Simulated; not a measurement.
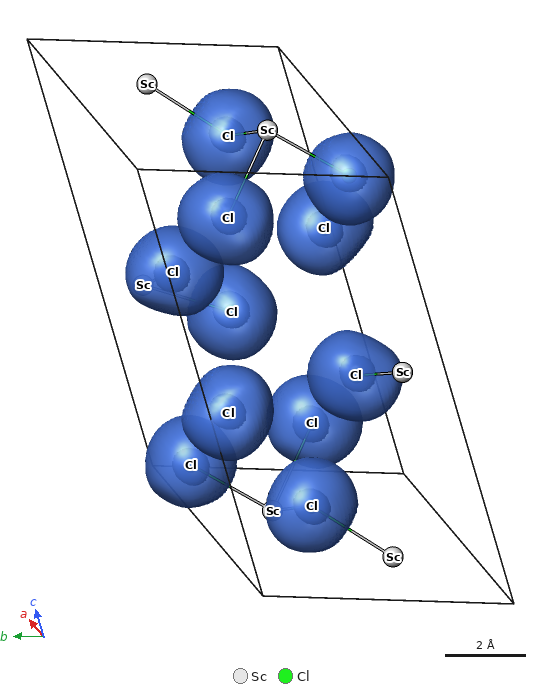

Sc4Cl11 (cell charge +1, with a compensating background) (cell with a defect). Isosurface of the electron localisation function at 0.75 (blue), seen at an oblique angle. Core shells and regions of very low density are left out. Sticks mark near contacts.

These are results of DFT PBE+D3(BJ), scalar-relativistic, plane waves, PAW, not measurements.

In a PAW calculation such maps are meaningful between the atoms, not at the nuclei.

Where are the electrons localised?

The surface consists of eleven regions wrapped around Cl (the valence shell of each), counted in one cell of 15 atoms. Regions shared between cells count once. Profiles from the grid: Sc–Cl (2.36 Å): the ELF peaks at about 0.85 in the valence shell of Cl, 0.8 Å from its nucleus, and is about 0.40 at the midpoint. Sc–Cl (2.44 Å): the ELF peaks at about 0.85 in the valence shell of Cl, 0.8 Å from its nucleus, and is about 0.40 at the midpoint.

Does the calculation make it a metal, or give it a gap?

It is gapped, with a Kohn–Sham gap of 1.8 eV at the computed k-points (the band edges may lie off the mesh, which would make the gap smaller).

Time and hardware: the PBE+D3(BJ) relaxation behind this (15 atoms in its input) took 2.1 min of wall time on 4 threads of Arm Neoverse V1, with a peak memory of 1.2 GiB. The command was `dft run input.yaml --threads 4 --pin off --max-ram 9216MiB --backend cpu --events-out ev --progress --plain --runs-dir out`. The host was shared, so the time is rough. The program was a development build.
